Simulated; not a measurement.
Given this structure:

```
In Nd
1.0
     4.97895    0.00000    0.00000
     0.00000    4.97895    0.00000
     0.00000    0.00000    4.97895
In Nd
1 3
Direct
  0.00000 0.00000 0.00000
  0.00000 0.50000 0.50000
  0.50000 0.00000 0.50000
  0.50000 0.50000 0.00000
```

Work out the structure from the coordinates.

Its composition is Nd3In. It is primitive cubic, space group Pm-3m (No. 221). The prototype is Cu₃Au (L1₂) type. It has 4 atoms to the cell (3 Nd, 1 In). Each In atom has twelve Nd in a cuboctahedral arrangement at 3.52 Å around it. Nd bonds to eight Nd and four In in a cuboctahedral arrangement (3.52 Å to Nd, 3.52 Å to In). The bonds build a three-dimensional framework.

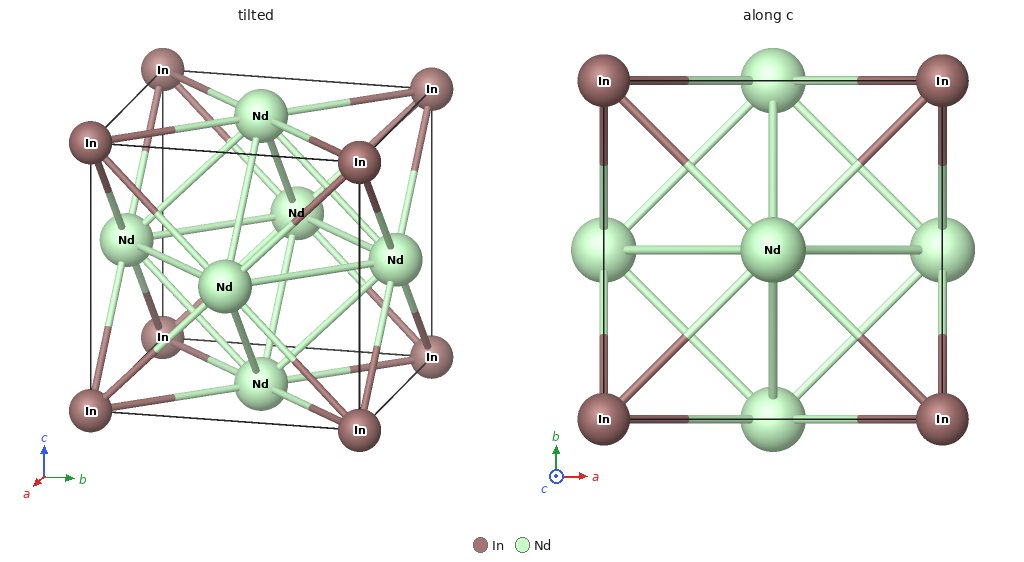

An orthographic ball-and-stick view of the structure, slightly off an axis and along the c axis. Thin lines show the conventional unit cell, with boundary atoms drawn in all their periodic places. Colours: neodymium light green, indium brown.

Shown is a structure as deposited in the Crystallography Open Database, scaled to 103.0 % of the listed volume, as it stood before any relaxation. The program was used for an electronic-structure calculation on it.

Timing: the run behind this (4 atoms in its input) took 14 min of wall time on one thread (processor not recorded). The program was a development build.
